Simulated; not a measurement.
# Band-structure calculation, with input and output: SnPt

System: SnPt (4 atoms in the cell).
Method: DFT, PBEsol, all-electron LAPW, scalar-relativistic, no spin polarisation.

The structure derives from an entry of the Crystallography Open Database. It belongs to a series of runs on one base structure; here: equal xx and yy strain of +1 %.

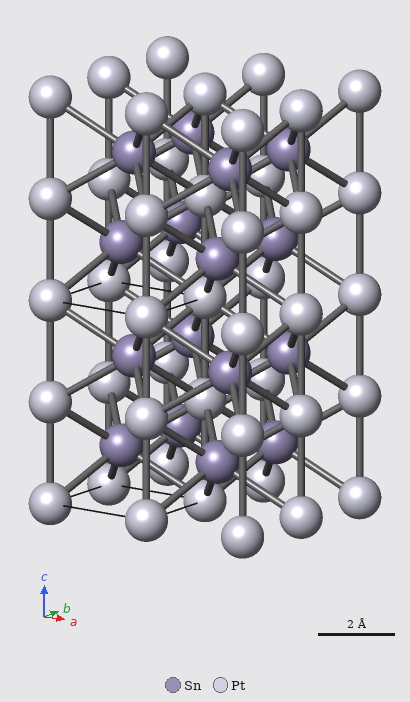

The input geometry (ball-and-stick view of the cell of the calculation, repeated 2 × 2 × 2, seen slightly off an axis). An atom can appear more than once, as a periodic image. Near neighbours in the periodic cell (some may lie outside the picture): Sn has 6 Pt at 2.75 Å; Pt has 2 Pt at 2.72 Å and 6 Sn at 2.75 Å.

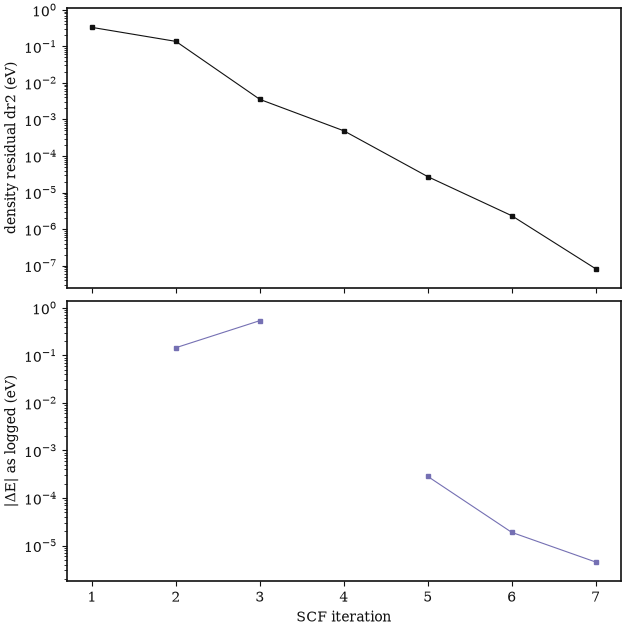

Convergence of the self-consistent field: density residual dr2 and size of the energy change against the SCF iteration. The residual falls at every step.

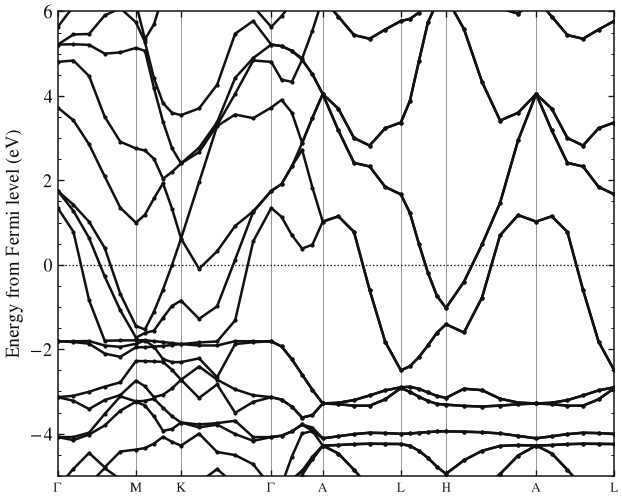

Band structure along Γ–M–K–Γ–A–L–H–A–L, with energies from the Fermi level. Bands cross the Fermi level: a metal at this level of theory.

These pictures come from the run below.

### The input
```yaml
crystal:
  lattice:
    - [4.1424154909, 0.0, 0.0]
    - [-2.0712077455, 3.5874370481, 0.0]
    - [0.0, 0.0, 5.4405]
  atoms:
    - { symbol: Sn, position: [0.3333333333, 0.6666666667, 0.25] }
    - { symbol: Sn, position: [0.6666666667, 0.3333333333, 0.75] }
    - { symbol: Pt, position: [0.0, 0.0, 0.0] }
    - { symbol: Pt, position: [0.0, 0.0, 0.5] }
kpoints:
  mp_grid: { grid: [9, 9, 6] }
  band_path:
    path:
      - [0.0, 0.0, 0.0]
      - [0.5, 0.0, 0.0]
      - [0.3333333333, 0.3333333333, 0.0]
      - [0.0, 0.0, 0.0]
      - [0.0, 0.0, 0.5]
      - [0.5, 0.0, 0.5]
      - [0.3333333333, 0.3333333333, 0.5]
      - [0.0, 0.0, 0.5]
      - [0.5, 0.0, 0.5]
    npoints: 5
scf:
  occupations: { method: fermi_dirac, width: 0.08 }
hamiltonian:
  xc: pbesol
  pseudopotentials: { kind: all_electron, lapw: { basis_error: 0.0005 } }
output:
  forces: true
  stress: true
  eigenvalues: true
```

Run as:
```bash
dft run input.yaml --threads 1 --pin off --max-ram 4096MiB --backend cpu --events-out ev --progress --plain --runs-dir out
```

### Output
```
LAPW: plane waves up to 8.930 Å⁻¹, error target 5.0e-4 eV per atom; small_component_spin mean_spin; Sn in spheres of 1.360 Å, 22 of its electrons in bands, Dirac shells []; Pt in spheres of 1.360 Å, 42 of its electrons in bands, Dirac shells [] (how accurate: hamiltonian.pseudopotentials.lapw.basis_error, Limitations)
Engine: dft, aarch64-unknown-linux-gnu
Pseudopotentials: kind: all_electron
Pseudopotential: Sn, LAPW, valence charge 22, lapw/all_electron/scalar/gaussian/Sn, Koelling and Harmon's equation, gaussian nucleus
Pseudopotential: Pt, LAPW, valence charge 42, lapw/all_electron/scalar/gaussian/Pt, Koelling and Harmon's equation, gaussian nucleus
Functional definition: PBEsol
  exchange = pbesol_x
  correlation = pbesol_c
Crystal: 4 atoms, lattice volume = 80.849 Å³
Basis set: ecut = 303.7949663177121 eV, 981 PW (Γ), exchange–correlation at level 2
Bands: 77, of which v1, the nominal top of the filled ones, is band 64 counted from 1 (63 counted from 0)
Symmetry: 24 space group operations
Space group: P63/mmc (ITA 194), of the structure as read, at distance tolerance 4.3e-5 Å
k-points: 48 of 486
Non-local potential: Sn, projectors of the file, none
Non-local potential: Pt, projectors of the file, none
Initial density: superposition of atomic densities (chi_scale 0.1, normalization cell, long waves kept (reshape's long-wave potential 0.00 eV rms))
Initial wavefunctions: plane waves of lowest kinetic energy (no species holds an atomic orbital)
Functional: x = pbesol(κ = 0.804, μ = 0.12345679012345678), c = pbesol(β = 0.046)
iter 1 solved again at ethr=2.58e-4 eV; its pass at ethr=1.00e-1 eV (dr2=3.30e-1 eV) is discarded
SCF iter   1: F=—  HF=-1337669.415306 eV  |F-HF|=—  |Δ(HF+E_count)|=         —  Δρ=2.56e-2  dr2=3.31e-1  ethr=2.58e-4  ⟨swp⟩=2.8  Hψ=23634  notcnv=0
preconditioner: auto → LDOS  [metal: Δε(μ)=0.108 eV  Ē_g=18.307 eV  σ=0.080 eV  W_gap=0.29  n_scr=34 (ndim 8)  ℏωp=28.6 eV  f_vac=0.072  D(μ)=1.37/eV (n_scr^D=8)  β→1.0]
SCF iter   2: F=—  HF=-1337669.270636 eV  |F-HF|=—  |Δ(HF+E_count)|=   1.45e-1  Δρ=1.05e-2  dr2=1.37e-1  ethr=2.58e-4  ⟨swp⟩=3.0  Hψ=11571  notcnv=0
iter 3 solved again at ethr=2.77e-6 eV; its pass at ethr=1.07e-4 eV (dr2=3.55e-3 eV) is discarded
SCF iter   3: F=—  HF=-1337668.734117 eV  |F-HF|=—  |Δ(HF+E_count)|=   5.37e-1  Δρ=2.83e-3  dr2=3.54e-3  ethr=2.77e-6  ⟨swp⟩=2.0  Hψ=18746  notcnv=0
SCF iter   4: F=—  HF=-1337668.714728 eV  |F-HF|=—  |Δ(HF+E_count)|=         —  Δρ=1.02e-3  dr2=4.89e-4  ethr=2.77e-6  ⟨swp⟩=2.0  Hψ=10537  notcnv=0
the basis was enlarged: its passes take 1.1 MiB over the memory plan, 1 of 1 planned eigensolver slots
SCF iter   5: F=—  HF=-1337668.714443 eV  |F-HF|=—  |Δ(HF+E_count)|=   2.85e-4  Δρ=2.33e-4  dr2=2.72e-5  ethr=3.82e-7  ⟨swp⟩=2.0  Hψ=10537  notcnv=0
SCF iter   6: F=—  HF=-1337668.714462 eV  |F-HF|=—  |Δ(HF+E_count)|=   1.90e-5  Δρ=4.91e-5  dr2=2.32e-6  ethr=2.13e-8  ⟨swp⟩=2.6  Hψ=10578  notcnv=0
SCF iter   7: F=-1337668.714458 eV  HF=-1337668.714457 eV  |F-HF|=4.94e-8  |Δ(HF+E_count)|=   4.52e-6  Δρ=1.37e-5  dr2=8.18e-8  ethr=1.82e-9  ⟨swp⟩=2.0  Hψ=10537  notcnv=0
SCF 1 converged in 7 iterations: F = -1337668.714458 eV  dr2 = 8.18e-8
NSCF: frozen V_eff on 41 k-points
SCF converged after 7 iterations
Free energy (F): -1337668.714458 eV
Harris-Foulkes:  -1337668.714457 eV  (|F-HF|=4.94e-8)
Internal energy: -1337668.686050 eV  (E = F + TS)
E sigma→0 (E₀):  -1337668.700254 eV
Entropy (-TS):   -0.028407 eV (-7.102 meV/atom)
Fermi energy:    19.880486 eV
--- Per-component energies (eV) ---
  E_band       = -8508.978990
  E_kinetic    = 1490738.357416
  E_xc         = -27954.826428
  E_electrostatic = -2800452.217039  (all electrons and nuclei)
  E_smearing   = -0.028407  (= −TS)
  E_closure    = 0.000000  (closes the sum)
  E_atoms      = -1337643.959137  (free atoms, spherical and without spin; not in F)
  Σ components = -1337668.714458   (vs F -1337668.714458, Δ=0.00e0)
  Basis errors (estimates in eV, not in F): energy 1.5e-4 per atom: plane waves 1.3e-4 (7.2e-5 summed), levels above the bands 7.8e-65, relativity 4.6e-9, radial functions 2.1e-5, core shells 1.9e-7; eigenvalues (radial functions only) 1.1e-6; not estimated: angular momenta, meshes, grids; target (lapw.basis_error) 5.0e-4; muffin-tin radii Sn 1.360 Å, Pt 1.360 Å
--- Forces (eV/Å), atoms counted from 1 ---
  atom   1  Sn    -0.00000000    -0.00000000     0.00000000
  atom   2  Sn     0.00000000     0.00000000     0.00000000
  atom   3  Pt     0.00000000     0.00000000    -0.00000000
  atom   4  Pt     0.00000000     0.00000000     0.00000000
  max |Σ_I F_I| component: 1.16e-18 eV/Å
--- Stress (GPa, compression-positive) ---
       -1.317748      -0.000000       0.000000
       -0.000000      -1.317748       0.000000
        0.000000       0.000000      -0.901130
  P = ⅓ Tr σ = -1.1789 GPa (-11.789 kbar)
--- Band table (eV; the first three rows and the last of 48) ---
  k-point 0: bands = ["-283.3157", "-283.3157", "-283.3157", "-283.3157", "-283.3087", "-283.3087", "-283.2694", "-283.2694", "-283.2694", "-283.2694", "-109.3123", "-109.3123", "-78.7318", "-78.7169", "-65.1671", "-65.1664", "-65.1406", "-65.1406", "-65.1403", "-65.1403", "-47.2834", "-47.2816", "-47.2517", "-47.2517", "-47.2514", "-47.2514", "-47.2502", "-47.2502", "-47.2275", "-47.2261", "-47.2261", "-47.2260", "-47.2257", "-47.2257", "-33.1664", "-32.9102", "-32.9102", "-32.8800", "-32.8800", "-32.8539", "-1.5556", "-1.5556", "-1.5029", "-1.5029", "-1.5005", "-1.4860", "-1.4860", "-1.4819", "-1.4620", "-1.4620", "8.6201", "13.5481", "13.8551", "14.2580", "14.6176", "14.6176", "15.7975", "15.7975", "16.7430", "16.7430", "18.0664", "18.0664", "21.2239", "21.6290", "21.6290", "23.6033", "24.6852", "25.0944", "25.0944", "25.5147", "26.5576", "26.5576", "28.7010", "28.7360", "28.7360", "30.2157", "31.3364"]
  k-point 1: bands = ["-283.3157", "-283.3157", "-283.3157", "-283.3157", "-283.3087", "-283.3087", "-283.2694", "-283.2694", "-283.2694", "-283.2694", "-109.3123", "-109.3123", "-78.7308", "-78.7179", "-65.1670", "-65.1664", "-65.1405", "-65.1405", "-65.1403", "-65.1403", "-47.2833", "-47.2817", "-47.2517", "-47.2517", "-47.2513", "-47.2513", "-47.2502", "-47.2502", "-47.2274", "-47.2261", "-47.2261", "-47.2261", "-47.2257", "-47.2257", "-33.1458", "-32.9082", "-32.9082", "-32.8820", "-32.8820", "-32.8752", "-1.5510", "-1.5510", "-1.5045", "-1.5045", "-1.4990", "-1.4856", "-1.4856", "-1.4828", "-1.4657", "-1.4657", "8.7834", "12.2997", "14.4652", "14.7381", "14.7381", "15.0931", "15.8914", "15.8914", "16.5863", "16.5863", "17.7560", "17.7560", "20.7303", "22.0497", "22.0497", "23.7600", "24.0520", "24.9944", "24.9944", "25.9930", "26.6145", "26.6145", "28.0801", "28.3651", "28.3651", "29.6900", "31.2216"]
  k-point 2: bands = ["-283.3157", "-283.3157", "-283.3157", "-283.3157", "-283.3087", "-283.3087", "-283.2694", "-283.2694", "-283.2694", "-283.2694", "-109.3123", "-109.3123", "-78.7280", "-78.7206", "-65.1669", "-65.1665", "-65.1405", "-65.1405", "-65.1404", "-65.1404", "-47.2829", "-47.2820", "-47.2517", "-47.2517", "-47.2511", "-47.2511", "-47.2505", "-47.2505", "-47.2271", "-47.2264", "-47.2260", "-47.2260", "-47.2258", "-47.2258", "-33.0893", "-32.9331", "-32.9027", "-32.9027", "-32.8876", "-32.8876", "-1.5387", "-1.5387", "-1.5106", "-1.5106", "-1.4951", "-1.4857", "-1.4841", "-1.4841", "-1.4738", "-1.4738", "9.2631", "11.0599", "15.0406", "15.0838", "15.0838", "15.9819", "16.1590", "16.1590", "16.1643", "16.1643", "17.1534", "17.1534", "20.2388", "22.3002", "22.9644", "22.9644", "24.6341", "24.6341", "24.9755", "26.4259", "26.7820", "26.7820", "27.3504", "27.6563", "27.6563", "27.8577", "32.7734"]
  k-point 47: bands = ["-283.3157", "-283.3157", "-283.3157", "-283.3157", "-283.3087", "-283.3087", "-283.2694", "-283.2694", "-283.2694", "-283.2694", "-109.3123", "-109.3123", "-78.7243", "-78.7243", "-65.1667", "-65.1667", "-65.1405", "-65.1405", "-65.1405", "-65.1405", "-47.2825", "-47.2825", "-47.2517", "-47.2517", "-47.2508", "-47.2508", "-47.2508", "-47.2508", "-47.2267", "-47.2267", "-47.2259", "-47.2259", "-47.2259", "-47.2259", "-33.0113", "-33.0113", "-32.8968", "-32.8968", "-32.8963", "-32.8963", "-1.5274", "-1.5274", "-1.5147", "-1.5147", "-1.4832", "-1.4832", "-1.4810", "-1.4810", "-1.4590", "-1.4590", "11.8955", "11.8955", "14.7632", "14.7632", "14.9271", "14.9271", "15.9356", "15.9356", "16.5665", "16.5665", "16.7267", "16.7267", "18.4709", "18.4709", "18.8568", "18.8568", "26.2258", "26.2258", "27.2734", "27.2734", "27.9153", "27.9153", "29.8518", "29.8518", "29.9653", "29.9653", "31.6858"]
```

### Key numbers

- outcome: converged
- space group (tolerance 0.01 Å): P6₃/mmc (194)
- electrons in bands: 128
- free energy: −1337668.7145 eV
- Fermi energy: 19.880 eV
- pressure: −1.18 GPa
- electronic character: metal
- largest force (length of the vector): under 0.001 eV/Å
- hardware: 1 thread of Arm Neoverse V1, 112 GiB of memory available, shared host
- wall time: 2.4 min
- peak memory: 0.85 GiB

### Notes

Spin–orbit coupling is left out, which matters for Pt.
